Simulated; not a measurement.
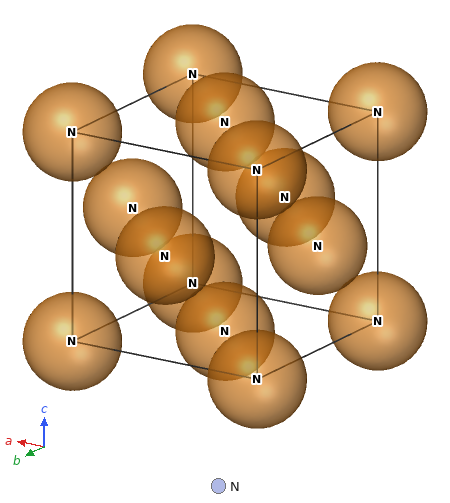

*N. Isosurface of the spin density (up minus down) at +0.04 e/Å³ (orange), seen at an oblique angle.*

Space group P2₁3; changed on purpose from its base cell (volume × 1.10, shape and atoms relaxed); spin-polarised.

Computed with DFT r2SCAN, scalar-relativistic, plane waves, PAW.

The density is the valence pseudo-density of a PAW calculation; it isn't the true density close to the nuclei.

Describe the spin distribution.

Answer. The largest spin moments sit on N: +2.9 μB (×4) in one cell of 4 atoms: parallel main moments (a ferromagnetic arrangement) in this solution. The cell of the calculation (4 atoms) carries 12.0 μB of net spin moment.

Run time: the r2SCAN relaxation behind this (4 atoms in its input) took 67 s (wall time) on one thread of Arm Neoverse V2, with a peak memory of 0.77 GiB. The host was shared, and the program was a development build.
